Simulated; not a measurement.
# AgI (Iodargyrite): Wannier runs under varied settings

Aim: run 2 Wannier inputs for AgI (Iodargyrite) as typed, and read from each log whether it ends well.

Program: an electronic-structure code. Level of theory: plane waves, PAW; the settings change from run to run, as each input shows. These are calculated values, not measurements.

2 further runs of the same task are left out: 2 that didn't finish.

## 1. The starting structure

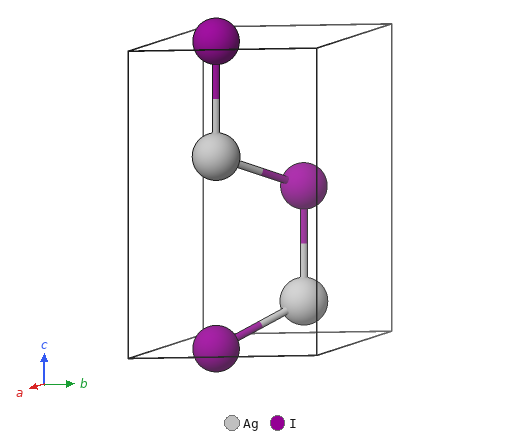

Start, viewed slightly off an axis; silver light grey, iodine purple.

Coordinates:

```xyz
4
Lattice="4.6507 0.0000 0.0000 -2.3254 4.0277 0.0000 0.0000 0.0000 7.5997" Properties=species:S:1:pos:R:3 pbc="T T T"
Ag    2.3254    1.3426    4.7690
Ag    0.0000    2.6851    0.9691
I     2.3254    1.3426    0.0188
I     0.0000    2.6851    3.8187
```

Cell and atoms come from an earlier r2SCAN relaxation. No run includes spin-orbit coupling, which matters for I.

## 2. Try 1

Input file input.yaml:

```yaml
crystal:
  lattice:
    - [4.6507421514, 0.0, 0.0]
    - [-2.3253710757, 4.0276608495, 0.0]
    - [0.0, 0.0, 7.5997163705]
  atoms:
    - { symbol: Ag, position: [0.6666666667, 0.3333333333, 0.6275238183] }
    - { symbol: Ag, position: [0.3333333333, 0.6666666667, 0.1275238183] }
    - { symbol: I, position: [0.6666666667, 0.3333333333, 0.0024761817] }
    - { symbol: I, position: [0.3333333333, 0.6666666667, 0.5024761817] }
kpoints:
  mp_grid: { grid: [6, 6, 4] }
  band_path:
    path:
      - [[0.0, 0.0, 0.0], [0.5, -4.804239847393e-17, -1.457679918096e-18], [0.3333333333333, 0.3333333333333, -9.71786612064e-19], [0.0, 0.0, 0.0], [1.236500627305e-35, 4.437492525507e-36, 0.5], [0.5, -4.790598926137e-17, 0.5], [0.3333333333333, 0.3333333333333, 0.5], [1.236500627305e-35, 4.437492525507e-36, 0.5]]
      - [[0.5, -4.790598926137e-17, 0.5], [0.5, -4.804239847393e-17, -1.457679918096e-18]]
      - [[0.3333333333333, 0.3333333333333, 0.5], [0.3333333333333, 0.3333333333333, -9.71786612064e-19]]
    npoints: 10
hamiltonian:
  xc: r2scan
scf:
  occupations: { method: fixed }
  n_extra_bands: 16
output:
  forces: false
  stress: false
  eigenvalues: true
  wannier:
    kmesh: [6, 6, 2]
    projections: [{ species: Ag, l: d, shell: 4 }, { species: I, l: p, shell: 5 }]
    minimise: true
    write_hr: true
    conv_tol: 1.0e-08
    max_iter: 3000
    disentanglement: { window: [-4.04, 16.82], frozen_window: [-0.04, 8.82] }
```

Command:

```bash
dft run input.yaml --threads 4 --pin off --max-ram 3686MiB --backend cpu --events-out ev --progress --plain --runs-dir out
```

The log of the run:

```text
Warning: RAYON_NUM_THREADS=4 ignored (pool sized by the plan → 4); use --threads N
scf.n_extra_bands = 16 over 36 filled bands (N_el = 72.0): the run solves 52 bands
Engine: dft, aarch64-unknown-linux-gnu
Pseudopotentials: kind: paw
Pseudopotential: Ag, paw, valence charge 19, recommended cutoff 500 eV (meta_gga), Ag.paw
Pseudopotential: I, paw, valence charge 17, recommended cutoff 500 eV (meta_gga), I.paw
Functional definition: r2SCAN
  parameter k0 = 0.174
  parameter k1 = 0.065
  parameter a1 = 4.9479
  exchange = r2scan_x(k0 = k0, k1 = k1, a1 = a1)
  correlation = r2scan_c
Crystal: 4 atoms, lattice volume = 142.355 Å³
Basis set: ecut = 500 eV, 3657 PW (Γ), exchange–correlation on 144×144×240 points (64 copies of the dense FFT grid, shifted against one another)
Bands: 52, of which v1, the nominal top of the filled ones, is band 36 counted from 1 (35 counted from 0)
Symmetry: 12 space group operations
Space group: P63mc (ITA 186), of the structure as read, at distance tolerance 5.2e-5 Å
k-points: 21 of 144 (time reversal used)
Non-local potential: Ag, projectors of the file, l = 0: 3, l = 1: 2, l = 2: 2, l = 3: 1
Non-local potential: I, projectors of the file, l = 0: 2, l = 1: 2, l = 2: 2, l = 3: 2
PAW form: soft (Blöchl's): semilocal exchange-correlation on the pseudo side does not see the compensation charge
PAW frozen core: Ag, regenerated for the run's functional (the file was generated under x = pbe(κ = 0.804, μ = 0.2195149727645171), c = pbe(β = 0.06672455060314922))
PAW frozen core: I, regenerated for the run's functional (the file was generated under x = pbe(κ = 0.804, μ = 0.2195149727645171), c = pbe(β = 0.06672455060314922))
PAW one-centre angular grid: Ag, 590 points (default); XC on 160 Gauss nodes
PAW one-centre angular grid: I, 590 points (default); XC on 160 Gauss nodes
Initial density: superposition of atomic densities (neutral atoms: chi_scale 0, normalization atom), corrected by the library's trained network
Initial wavefunctions: pseudopotential atomic-orbital guess
Functional: x = r2scan, c = r2scan; τ floored in thin density (d = 2e-4 eV/Å³)
SCF iter   1: F=—  HF=-30265.170982 eV  |F-HF|=—  |Δ(HF+E_count)|=         —  Δρ=6.04e-3  dr2=4.76e-2  dr2_τ=6.79e-3  ethr=1.77e-3  ⟨swp⟩=5.2  Hψ=3656  notcnv=0  defer=292
preconditioner: auto → Resta (q_TF=auto, 2.435 Å⁻¹)  ε∞=3.1  [insulator: Δε(μ)=1.872 eV  Ē_g=12.835 eV  n_scr=34 (ndim 8)  ℏωp=18.7 eV  f_vac=0.231  ε∞_Penn≈3.1]
SCF iter   2: F=—  HF=-30265.166972 eV  |F-HF|=—  |Δ(HF+E_count)|=   4.01e-3  Δρ=2.68e-3  dr2=3.51e-3  dr2_τ=1.38e-3  ethr=6.61e-5  ⟨swp⟩=3.0  Hψ=1677  notcnv=0  defer=293
SCF iter   3: F=—  HF=-30265.168176 eV  |F-HF|=—  |Δ(HF+E_count)|=   1.20e-3  Δρ=1.24e-3  dr2=1.07e-3  dr2_τ=8.78e-5  ethr=4.87e-6  ⟨swp⟩=2.9  Hψ=1556  notcnv=0  defer=293
SCF iter   4: F=—  HF=-30265.168755 eV  |F-HF|=—  |Δ(HF+E_count)|=   5.78e-4  Δρ=1.67e-4  dr2=5.74e-5  dr2_τ=3.15e-6  ethr=1.48e-6  ⟨swp⟩=2.0  Hψ=1321  notcnv=0  defer=293
SCF iter   5: F=—  HF=-30265.168741 eV  |F-HF|=—  |Δ(HF+E_count)|=   1.41e-5  Δρ=4.62e-5  dr2=3.75e-6  dr2_τ=7.74e-8  ethr=7.97e-8  ⟨swp⟩=2.0  Hψ=1278  notcnv=0  defer=286
SCF iter   6: F=—  HF=-30265.168743 eV  |F-HF|=—  |Δ(HF+E_count)|=   2.75e-6  Δρ=7.42e-6  dr2=1.20e-7  dr2_τ=2.63e-9  ethr=5.21e-9  ⟨swp⟩=2.0  Hψ=1278  notcnv=0  defer=287
SCF iter   7: F=-30265.168744 eV  HF=-30265.168744 eV  |F-HF|=4.47e-9  |Δ(HF+E_count)|=   1.51e-7  Δρ=2.76e-6  dr2=1.08e-8  dr2_τ=6.82e-10  ethr=1.39e-10  ⟨swp⟩=14.2  Hψ=6319  notcnv=0
SCF 1 converged in 7 iterations: F = -30265.168744 eV  dr2 = 1.08e-8
NSCF: frozen V_eff on 93 k-points
NSCF: frozen V_eff on 17 k-points
the Wannier pass solved 17 of the 72 points of its mesh, and has the states at the others by symmetry: states obtained by the crystal's operations at points that were solved too leave a residual of 4.42e-13 eV (read by the count's bands and the next), within 6.67e-6 eV
NSCF: frozen V_eff on 17 k-points
the Wannier pass solved 17 of the 72 points of its mesh, and has the states at the others by symmetry: states obtained by the crystal's operations at points that were solved too leave a residual of 5.24e-13 eV (read by the count's bands and the next), within 6.67e-6 eV
SCF converged after 7 iterations
Free energy (F): -30265.168744 eV
Harris-Foulkes:  -30265.168744 eV  (|F-HF|=4.47e-9)
Internal energy: -30265.168744 eV  (E = F + TS)
E sigma→0 (E₀):  -30265.168744 eV
Fermi energy:    5.961360 eV
--- Per-component energies (eV) ---
  E_band       = -1658.570585
  E_kinetic    = 1433.417142
  E_local      = -11218.253118  (includes V_loc(G=0)·N_el)
  E_nonlocal   = -11.971045
  E_hartree    = 5301.796933
  E_xc         = -594.551048
  E_vxc        = -799.581433  (∫ρ·V_xc dr)
  E_paw        = -17528.770405  (= ΣΔE_a)
  E_vpaw       = -1719.859533  (= ΣTr[D̂ρ^β])
  E_aug_tail   = 0.000057  (compensation charges beyond the density's cutoff)
  E_vtau       = 54.072653  (kinetic-family band-sum trace: ∫τ·v_τ [+ j·A + Jᵃ·Aᵃ] dr)
  E_ewald      = -7645.964746
  E_core_change = -0.872515  (= ΣΔE_core)
  E_smearing   = -0.000000  (= −TS)
  E_closure    = -0.000000  (closes the sum)
  Σ components = -30265.168744   (vs F -30265.168744, Δ=0.00e0)
--- Band table (eV; the first three rows and the last of 21) ---
  k-point 0: bands = ["-86.8636", "-86.8636", "-49.5277", "-49.5276", "-49.5276", "-49.5276", "-49.5276", "-49.5276", "-39.6078", "-39.6076", "-39.6066", "-39.6066", "-39.6066", "-39.6066", "-39.6023", "-39.6023", "-39.6022", "-39.6022", "-7.0030", "-6.7277", "1.8780", "1.8795", "1.8795", "2.0075", "2.0231", "2.0231", "2.9653", "2.9653", "3.0497", "3.0497", "3.1427", "5.2878", "5.2878", "5.8991", "5.9614", "5.9614", "7.8227", "9.0927", "12.3029", "12.3029", "12.4712", "13.2026", "13.2026", "13.5926", "15.0894", "15.1164", "15.1164", "16.0532", "16.4744", "16.4744", "16.5176", "18.9286"]
  k-point 1: bands = ["-86.8636", "-86.8636", "-49.5277", "-49.5276", "-49.5276", "-49.5276", "-49.5276", "-49.5276", "-39.6078", "-39.6077", "-39.6066", "-39.6066", "-39.6066", "-39.6066", "-39.6022", "-39.6022", "-39.6022", "-39.6022", "-6.9641", "-6.7695", "1.8499", "1.8960", "1.8960", "1.9018", "1.9969", "1.9969", "2.9809", "2.9809", "3.0413", "3.0413", "3.5350", "5.3225", "5.3828", "5.3828", "5.8586", "5.8586", "8.4228", "9.1432", "12.0587", "12.3583", "12.3583", "12.9553", "12.9665", "12.9665", "15.1446", "15.5280", "15.5280", "16.3568", "16.9847", "16.9847", "17.2870", "18.3402"]
  k-point 2: bands = ["-86.8636", "-86.8636", "-49.5276", "-49.5276", "-49.5276", "-49.5276", "-49.5276", "-49.5276", "-39.6077", "-39.6077", "-39.6066", "-39.6066", "-39.6066", "-39.6066", "-39.6022", "-39.6022", "-39.6022", "-39.6022", "-6.8683", "-6.8683", "1.8243", "1.8243", "1.9417", "1.9417", "1.9417", "1.9417", "3.0145", "3.0145", "3.0145", "3.0145", "4.3743", "4.3743", "5.6168", "5.6168", "5.6168", "5.6168", "9.0887", "9.0887", "12.0264", "12.0264", "12.5840", "12.5840", "12.5840", "12.5840", "15.6210", "15.6210", "16.5973", "16.5973", "16.5973", "16.5973", "18.5396", "18.5396"]
  k-point 20: bands = ["-86.8636", "-86.8636", "-49.5277", "-49.5277", "-49.5277", "-49.5277", "-49.5276", "-49.5276", "-39.6077", "-39.6077", "-39.6068", "-39.6068", "-39.6067", "-39.6067", "-39.6022", "-39.6022", "-39.6022", "-39.6022", "-6.6596", "-6.6596", "1.9195", "1.9195", "2.0495", "2.0495", "2.3096", "2.3096", "2.9565", "2.9565", "3.1920", "3.1920", "3.3004", "3.3004", "4.1301", "4.1301", "4.8898", "4.8898", "10.3737", "10.3737", "11.9774", "11.9774", "12.3238", "12.3238", "14.5953", "14.5953", "14.9625", "14.9625", "17.4120", "17.4120", "18.8634", "18.8634", "20.0525", "20.0525"]
WARN: one of the run's output files is refused, and neither it nor the files that depend on it are written in full: <dir> frozen window holds 17 > num_wann = 16 bands at ik = 0 (ik counts from 0, the k-points of the .win, .mmn and .eig files from 1)
Error: frozen window holds 17 > num_wann = 16 bands at ik = 0 (ik counts from 0, the k-points of the .win, .mmn and .eig files from 1)
```

Wall time 57 s (4 threads of Arm Neoverse N1, shared host); peak memory 1 GiB.

What is wrong: The run stopped with an error. The frozen window holds more states than there are functions. Cure: project on all shells that make up the frozen bands, or narrow the frozen window.

## 3. Try 2

input.yaml: that of step 2 with these lines changed.

```diff
@@ -19,6 +19,6 @@
 hamiltonian:
-  xc: r2scan
+  xc: pbe
 scf:
   occupations: { method: fixed }
-  n_extra_bands: 16
+  n_extra_bands: 6
 output:
@@ -29,3 +29,3 @@
     kmesh: [6, 6, 2]
-    projections: [{ species: Ag, l: d, shell: 4 }, { species: I, l: p, shell: 5 }]
+    projections: [{ species: Si, l: p }]
     minimise: true
@@ -33,3 +33,2 @@
     conv_tol: 1.0e-08
-    max_iter: 3000
-    disentanglement: { window: [-4.04, 16.82], frozen_window: [-0.04, 8.82] }
+    max_iter: 1000
```

Command:

```bash
dft run input.yaml --threads 4 --pin off --max-ram 3686MiB --backend cpu --events-out ev --progress --plain --runs-dir out
```

The log of the run:

```text
Error: inconsistent input (output.wannier.projections[].species, crystal.atoms): output.wannier: Si is not a species of this cell
```

Wall time 0.07 s (4 threads of Arm Neoverse N1, shared host); peak memory 0.092 GiB.

Diagnosis: The program refused the input. The projections name an element that isn't in the cell. Fix: name an element of the cell.

## 4. How the runs ended

| try | settings | ended | fault | time |
| --- | --- | --- | --- | --- |
| 1 | r2SCAN, 16 functions, 6×6×2, window -4.04 to 16.82 eV, frozen -0.04 to 8.82 eV | stopped by an error | the frozen window holds more states than there are functions | 57 s |
| 2 | PBE, 0 functions, 6×6×2 | refused | the projections name an element that isn't in the cell | 0.07 s |

In words: 1 stopped by an error, 1 refused. No run passed without a fault or warning, so no result is quoted.
